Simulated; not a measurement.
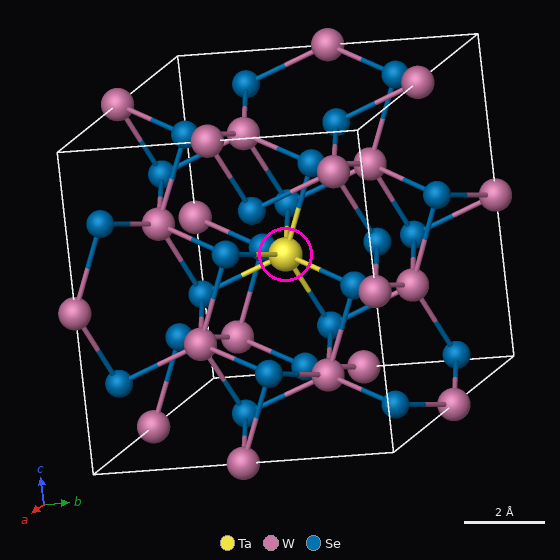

A ball-and-stick rendering, viewed slightly off an axis. The edges of the supercell are marked. The host is WSe₂, in a cell of 36 sites, and the cell carries a charge of +1. A ring marks the defect's site.

**Where does the cell differ from the host, and how?**

Tantalum on a tungsten site (a substitutional impurity). It is bonded to six Se in a trigonal prismatic arrangement at about 2.6 Å. Some metal-metal contacts may not be counted.

The atoms were relaxed in the host's cell with the program, DFT PBE+D3(BJ), scalar-relativistic, plane waves, PAW.

Timing: the PBE+D3(BJ) relaxation behind this (36 atoms in its input) took 2.1 min on 4 threads of Intel Xeon 6975P-C (Granite Rapids), with a peak memory of 4.7 GiB. The machine was shared, and the program was a development build.
